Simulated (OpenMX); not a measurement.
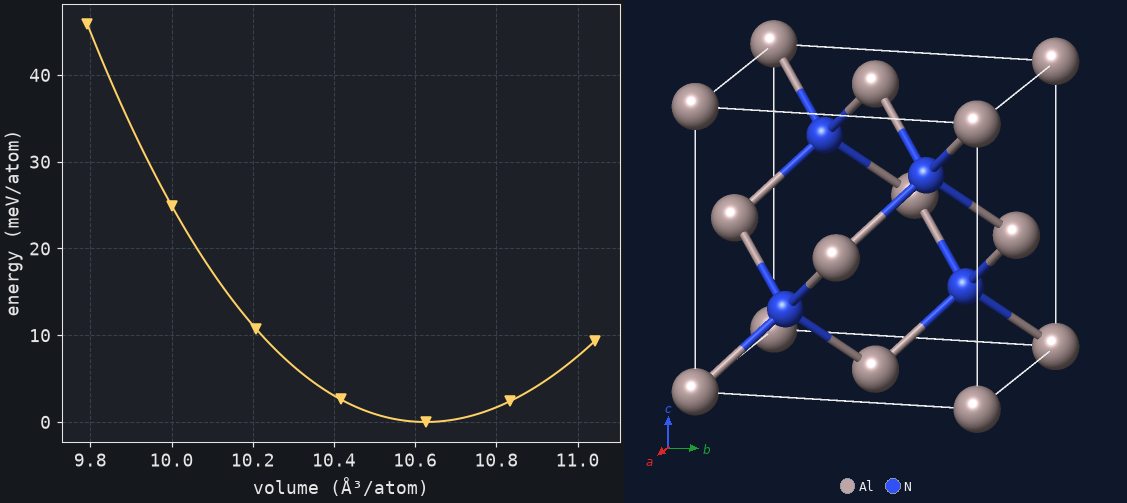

The picture above shows the energy against volume for AlN, space group F-43m (No. 216). The conventional cell is drawn beside the plot.

Cell as given: a = 3.089 Å, b = 3.089 Å, c = 3.089 Å, α = 60.00°, β = 60.00°, γ = 60.00°; 2 atoms.

Calculation (OpenMX 3.8.5): DFT in numerical atomic orbitals with pseudopotentials, no spin polarisation; energies at scaled volumes of the given cell, shape and fractions fixed, counted from the fit's minimum, third-order Birch-Murnaghan fit. Level: PBE.

```tsv
setting	value
k mesh	11×11×11
occupations	Fermi–Dirac
smearing width	0.05 eV
potentials	OpenMX 2013 PBE set
program settings	basis standard, basis files Al Al7.0-s2p2d1, basis files N N6.0-s2p2d1, grid cutoff 5442.28 eV, grid points 30-30-30
```

The numbers behind the figure:

| volume (Å³/atom) | energy (meV/atom) |
| --- | --- |
| 9.79 | 45.85 |
| 10.00 | 24.88 |
| 10.21 | 10.66 |
| 10.42 | 2.59 |
| 10.63 | 0.00 |
| 10.83 | 2.40 |
| 11.04 | 9.33 |

Cost: 7 of the runs behind this (PBE single point; inputs of 2 atoms) took 55 to 63 s of wall time each (median 59 s), on one thread of Arm Neoverse V2. Launch command: `openmx AlN.dat -nt 1 > AlN.std`. The hosts were shared, so the times are rough.
